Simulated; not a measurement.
Read the following structure.

```yaml
crystal:
  lattice:
    - [5.45100, 0.00000, 0.00000]
    - [0.00000, 5.45100, 0.00000]
    - [0.00000, 0.00000, 5.45100]
  atoms:
    - { symbol: Al, position: [0.00000, 0.00000, 0.00000] }
    - { symbol: P, position: [0.25000, 0.25000, 0.25000] }
    - { symbol: Al, position: [0.00000, 0.50000, 0.50000] }
    - { symbol: P, position: [0.25000, 0.75000, 0.75000] }
    - { symbol: Al, position: [0.50000, 0.00000, 0.50000] }
    - { symbol: P, position: [0.75000, 0.25000, 0.75000] }
    - { symbol: Al, position: [0.50000, 0.50000, 0.00000] }
    - { symbol: P, position: [0.75000, 0.75000, 0.25000] }
```

Characterise the structure given above.

The stoichiometry is AlP. It belongs to space group F-43m (No. 216) and has a face-centred cubic lattice. Its structure type: zinc blende (sphalerite type). Counting shared atoms by their share gives 4 Al, 4 P, or 8 atoms. Each Al atom is coordinated by four P in a tetrahedral arrangement at 2.36 Å. Around each P lie four Al in a tetrahedral arrangement at 2.36 Å. The bonds build a three-dimensional framework.

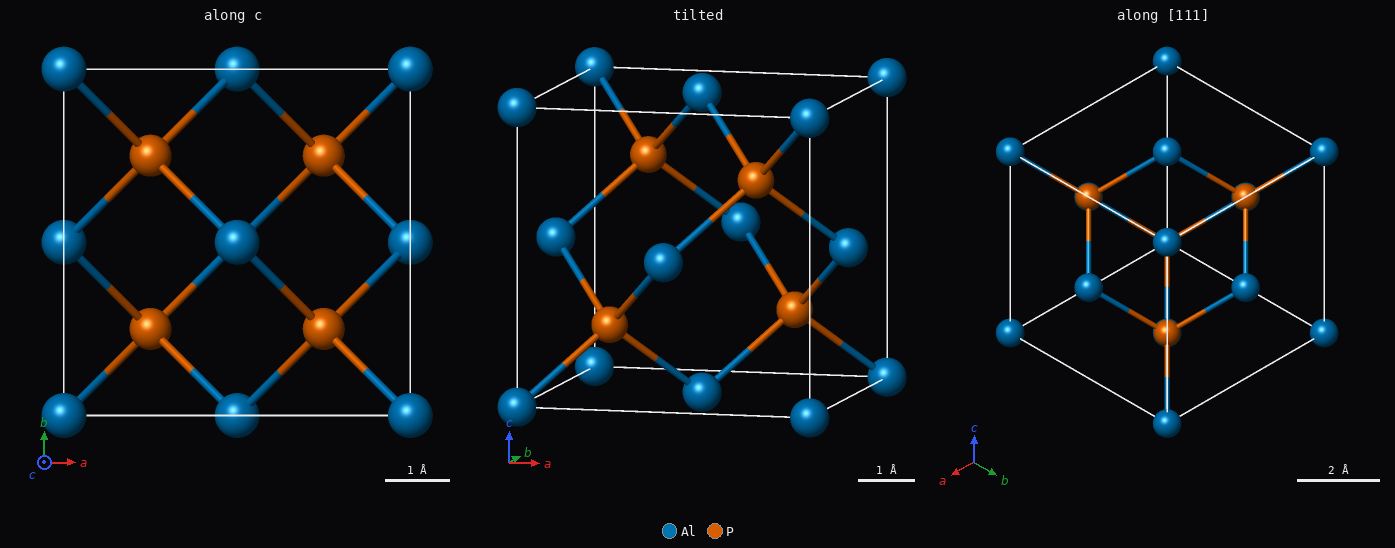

Shown here is a ball-and-stick view of the crystal, taken along the c axis, slightly off an axis and along [111]. The lines enclose the conventional unit cell; boundary atoms appear with their images. Colours: aluminium blue, phosphorus orange.

The initial geometry was a structure as deposited in the Crystallography Open Database. Earlier steps of the study may have refined or changed the cell and positions. An electronic-structure calculation with the program was run on it.

A run of the LDA single point behind this (2 atoms in its input) took 1.5 s on one thread of Arm Neoverse N1. Command: `dft run input.yaml --threads 1 --pin off --max-ram 1228MiB --backend cpu --events-out ev --progress --plain --runs-dir out`. The host was shared, so the time is rough. The program was a development build.
